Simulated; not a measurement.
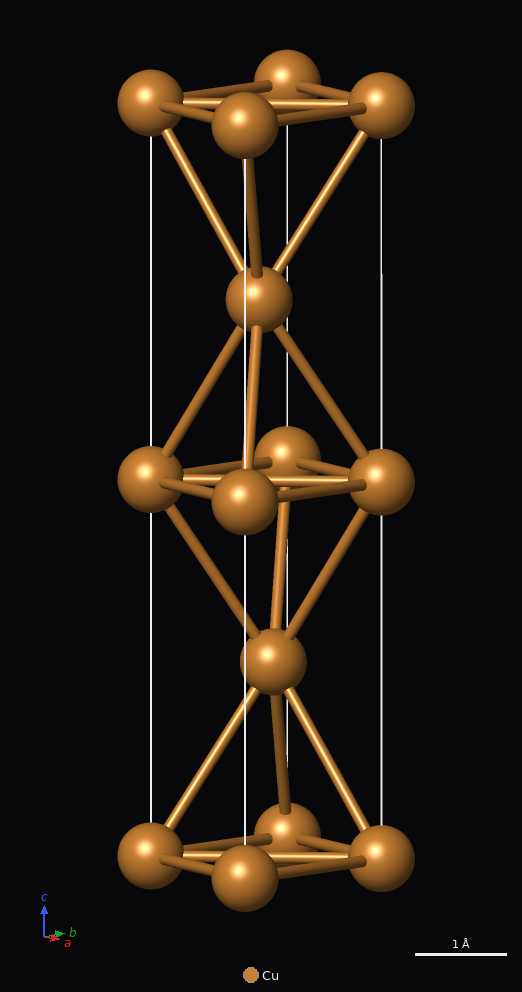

A ball-and-stick rendering, viewed slightly off an axis. The conventional unit cell is outlined; an atom on or near a face, edge or corner is repeated at each equivalent position.

Cu, double hexagonal close-packed (α-La type), space group P6_3/mmc (No. 194), a = 2.567 Å, b = 2.567 Å, c = 8.387 Å, α = 90.00°, β = 90.00°, γ = 120.00°. Origin of the cell: a structure listed in the Materials Project. Earlier steps of the study may have refined or changed the cell and positions. It was run through an electronic-structure code as a DFT input.

This one geometry was computed with an electronic-structure code (DFT, plane waves, PAW) at three levels of theory: r2SCAN, LDA and PBE.

Q: Which level gives the highest pressure at this volume, and what does that say about its equilibrium volume?

A: Highest: PBE (0.0 GPa), which points to the largest equilibrium volume. Lowest, with the smallest volume: LDA (-14.0 GPa). Levels within 0.5 GPa of each other can't be told apart.

Q: How does the band gap change with the level of theory?

A: All levels give a metal.

Q: Collect the results in a table.

A:
| level | cutoff (eV) | k-mesh of the run's cell | gap (eV) | pressure (GPa) |
| --- | --- | --- | --- | --- |
| r2SCAN | 500 | 18×18×6 | metal | -6.4 |
| LDA | 420 | 18×18×6 | metal | -14.0 |
| PBE | 420 | 18×18×6 | metal | 0.0 |

Gaps are taken on the k-mesh, the band path or extra points of each run.

Wall times with 4 atoms in the input: PBE single point, 80 s; LDA single point, 81 s; r2SCAN single point, 2.3 min. They ran on one thread of Arm Neoverse V1. Launch command: `dft run input.yaml --threads 1 --pin off --max-ram 2560MiB --backend cpu --events-out ev --progress --plain --runs-dir out`. The times give a sense of scale, and aren't a controlled comparison. The hosts were shared, and the program was a development build.
